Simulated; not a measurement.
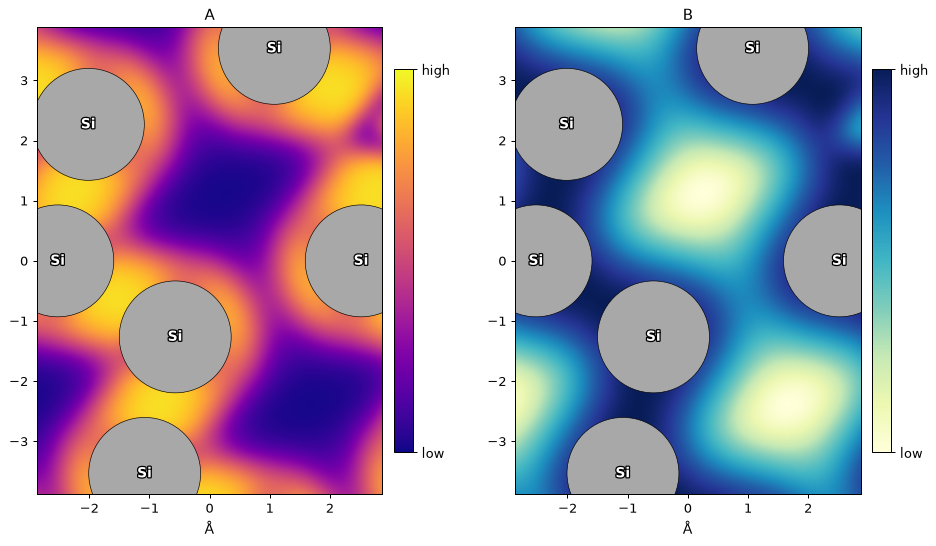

Si: 2 fields on the (010) plane of the conventional cell, with unlabelled colour scales. Grey discs cover the atomic cores.

Space group C2; a point of a scan over the structure, not its minimum; a cell that goes back to a database of computed crystals (as listed there, or changed since), not necessarily the ambient phase; not relaxed (largest force 0.7 eV/Å); PAW files of the earlier set (soft_1).

All numbers below come from an electronic-structure code, DFT LDA, scalar-relativistic, plane waves, PAW.

```
Si
1.0
     3.30102    3.30102   -1.90825
   -22.91737   22.91737    0.00000
     0.00000    0.00000    3.81651
Si
24
Direct
  0.35769 0.11829 0.67885
  0.85769 0.61829 0.67885
  0.35769 0.40637 0.67885
  0.85769 0.90637 0.67885
  0.35769 0.26233 0.17885
  0.85769 0.76233 0.17885
  0.64231 0.11829 0.32115
  0.14231 0.61829 0.32115
  0.64231 0.40637 0.32115
  0.14231 0.90637 0.32115
  0.64231 0.26233 0.82115
  0.14231 0.76233 0.82115
  0.00000 0.02577 0.00000
  0.50000 0.52577 0.00000
  0.00000 0.31385 0.00000
  0.50000 0.81385 0.00000
  0.00000 0.16981 0.50000
  0.50000 0.66981 0.50000
  0.00000 0.21080 0.00000
  0.50000 0.71080 0.00000
  0.00000 0.06676 0.50000
  0.50000 0.56676 0.50000
  0.00000 0.35484 0.50000
  0.50000 0.85484 0.50000
```

Question: The panels show electron localisation function and valence pseudo-density in some order. Assign them.

Answer: Panel A: electron localisation function. Panel B: valence pseudo-density. From the grid: Si–Si (2.33 Å): ρ is about 0.57 e/Å³ halfway; the ELF peaks at about 0.95 between the atoms.

Run time: the LDA single point behind this (12 atoms in its input) took 1.9 min (wall time) on 2 threads of Arm Neoverse N1, with a peak memory of 0.92 GiB. Command: `dft run input.yaml --threads 2 --pin off --max-ram 4096MiB --backend cpu --events-out ev --progress --plain --runs-dir out`. The host was shared, and the program was a development build.
